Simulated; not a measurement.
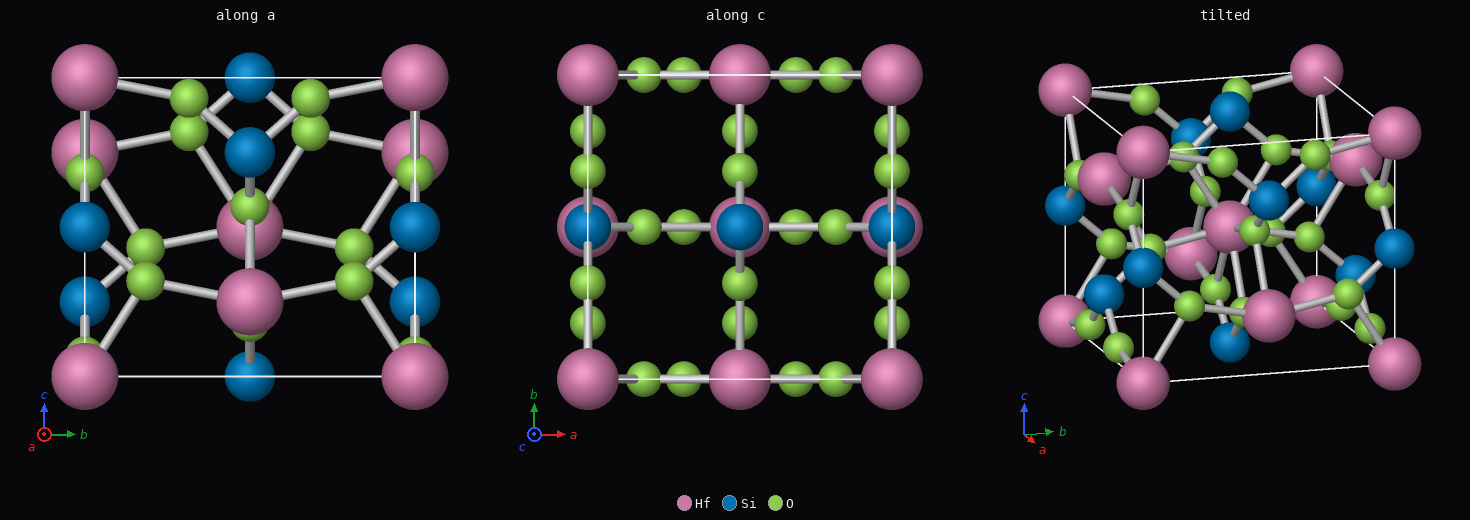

Crystal structure, ball-and-stick style, seen along the a axis, along the c axis and slightly off an axis. The frame is the conventional unit cell; atoms at its boundary are shown with their periodic copies. Cell: a = 6.645 Å, b = 6.645 Å, c = 6.015 Å, α = 90.00°, β = 90.00°, γ = 90.00°.

Formula: HfSiO4. The symmetry is that of I4_1/amd (No. 141), on a body-centred tetragonal lattice. In the cell are 4 Hf, 4 Si, 16 O, which makes 4 formula units. Hf is linked to eight O at about 2.1 to 2.3 Å. Si is coordinated by four O in a distorted tetrahedral arrangement at about 1.6 Å. Around each O lie two Hf and one Si (about 2.1 to 2.3 Å to Hf, 1.6 Å to Si). Some metal-metal contacts may not be counted. The bonds build a three-dimensional framework.

The cell started as a structure listed in the Materials Project. The atoms were relaxed in a fixed cell with DFT PBE, scalar-relativistic, plane waves, PAW.

The PBE relaxation behind this (36 atoms in its input) needed 31 s on 8 threads of Arm Neoverse V1, with a peak memory of 2.7 GiB. The host was shared with other jobs. The program was a development build.
